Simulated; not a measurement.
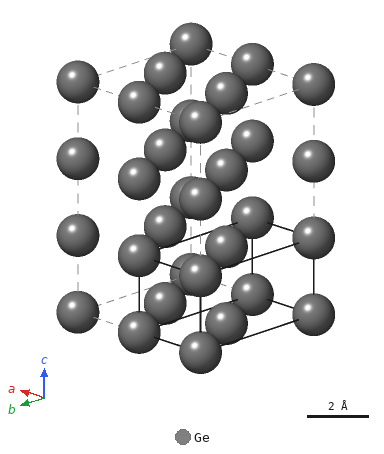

A spheres-only rendering, viewed from a general direction. The solid frame is a single conventional unit cell within a 2×1×3 block.

Ge, space group Cmmm (No. 65), a = 2.86 Å, b = 5.33 Å, c = 2.70 Å, α = 90.00°, β = 90.00°, γ = 90.00°.

The calculation used DFT r2SCAN, scalar-relativistic, plane waves, PAW, with a basis cut at 500 eV, k-points about 0.13 Å⁻¹ apart, Gaussian smearing of 0.15 eV, no spin polarisation.

Question: Is it conducting or gapped at this level?

Answer: No gap: in this calculation bands cross the Fermi level.

Question: What is the pressure at this volume?

Answer: The computed pressure is -5.7 GPa (stretched: it would shrink). The stress isn't hydrostatic: its largest component is 7.0 GPa in size.

Origin of the cell: a structure listed in the Materials Project. The cell was then strained or its atoms displaced on purpose. It went into a calculation with the program.

At this level of theory the run's own cell isn't at rest (stretched, at -6 GPa), so its distances can differ from those at equilibrium, the more so the softer the solid.

Run time: the r2SCAN single point behind this took 22 s of wall time on one thread of Intel Xeon Platinum 8488C (Sapphire Rapids), with a peak memory of 0.65 GiB. Launch command: `dft run input.yaml --threads 1 --pin off --max-ram 2560MiB --backend cpu --events-out ev --progress --plain --runs-dir out`. The host was shared with other jobs. The program was a development build.
